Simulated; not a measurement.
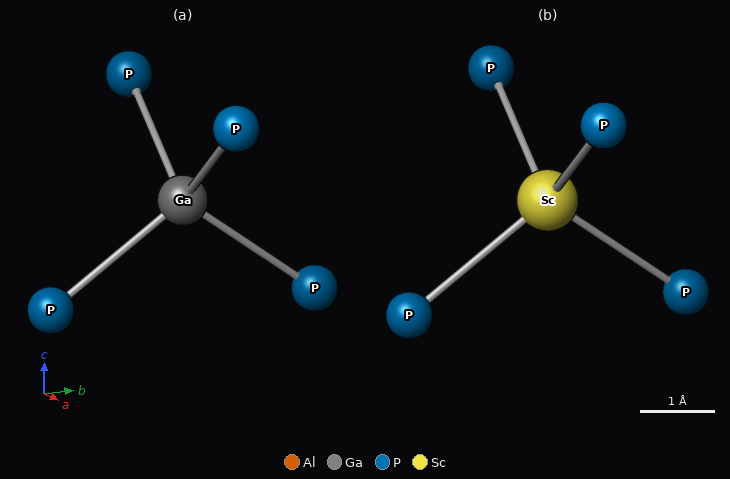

Left: perfect AlGaP2. Right: the same region with one point defect, after relaxing the atoms in a supercell of 16 sites. The picture is a ball-and-stick view of the atoms within 3.8 Å of one point, seen slightly off an axis.

Theory: DFT PBE, scalar-relativistic, plane waves, PAW. Set-up: plane-wave cutoff 420 eV; k-point mesh 4 × 4 × 4; occupations gaussian; smearing width 0.01 eV; mesh shifted by (0.5, 0.5, 0.5); collinear spin. The cell is small and the k-mesh coarse, so the numbers are rough. A uniform background neutralises the charged cell. The axes drawn are those of the host's conventional cell.

Q: What kind of defect was made?

A: A gallium atom is replaced by scandium.

The charge state of the cell is +1.

Q: How does the lattice respond?

A: In the host the Ga atom has 4 P at 2.39 Å; the Sc atom ends with 4 P at 2.50 Å. Of the host's atoms, a phosphorus atom moves furthest from its site, by 0.12 Å.

Wall times with 16 atoms in the input, where recorded: PBE single point, 5.6 s; PBE relaxation, 81 s. They ran on 4 threads of Arm Neoverse V2. Each time covers all that its run computed. The machines were shared, and the program was a development build.
